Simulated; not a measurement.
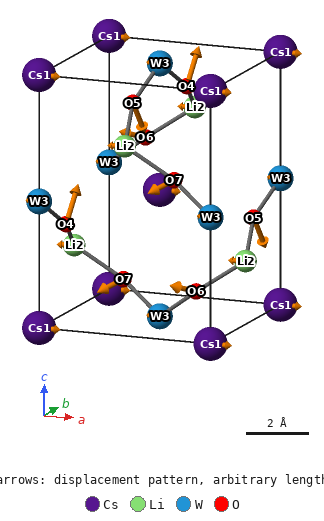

The lowest optical mode of crystalline CsLiWO4, space group I-4 (No. 82), at the zone centre. The orange arrows are the displacements of the atoms (eigenvector over the root of the mass), of arbitrary overall length and sign. Style: ball-and-stick. Shown: the conventional cell (2 times the calculation's cell), slightly off an axis. Lengths and directions refer to the drawn axes. Only the shorter bonds are drawn.

All numbers below come from DFT PBE, scalar-relativistic, plane waves, PAW.

Input
```yaml
crystal:
  lattice:
    - [-2.9948440897, 2.9948440897, 4.2023053336]
    - [2.9948440897, -2.9948440897, 4.2023053336]
    - [2.9948440897, 2.9948440897, -4.2023053336]
  atoms:
    - { symbol: Cs, position: [0.0, 0.0, 0.0] }
    - { symbol: Li, position: [0.75, 0.25, 0.5] }
    - { symbol: W, position: [0.5, 0.5, 0.0] }
    - { symbol: O, position: [0.6140422154, 0.4380013845, 0.297537029] }
    - { symbol: O, position: [0.1404643555, 0.3165051864, 0.702462971] }
    - { symbol: O, position: [0.5619986155, 0.8595356445, 0.1760408309] }
    - { symbol: O, position: [0.6834948136, 0.3859577846, 0.8239591691] }
basis:
  ecutwfc: 420
kpoints:
  mp_grid: { grid: [6, 6, 6] }
hamiltonian:
  xc: pbe
scf:
  occupations: { method: gaussian, width: 0.05 }
output:
  eigenvalues: true
phonons:
  method: fd
  supercell: [1, 1, 1]
  amplitude: 0.02
  eigenvectors: true
  dielectric: false
```

Launched with:
```bash
dft run input.yaml --threads 2 --pin off --max-ram 5120MiB --backend cpu --events-out ev --progress --plain --runs-dir out
```

Frequencies are those without the non-analytic (LO–TO) term.

Is this crystal at a minimum with respect to the drawn distortion?

Answer. Yes: this softest mode has a real frequency, and so have all others here. That speaks for this wave vector alone: the rest of the zone isn't judged here. This is the E mode (doubly degenerate; one member of the set is drawn) at 38 cm⁻¹, the lowest optical level, infrared- and Raman-active by symmetry. The kinetic energy is shared as O 81 %, Cs 14 %, W 4 %, Li 1 %.

Time and hardware: the PBE phonon run behind this took 8.1 min on 2 threads of Arm Neoverse N1, with a peak memory of 0.73 GiB. The host was shared with other jobs. The program was a development build.
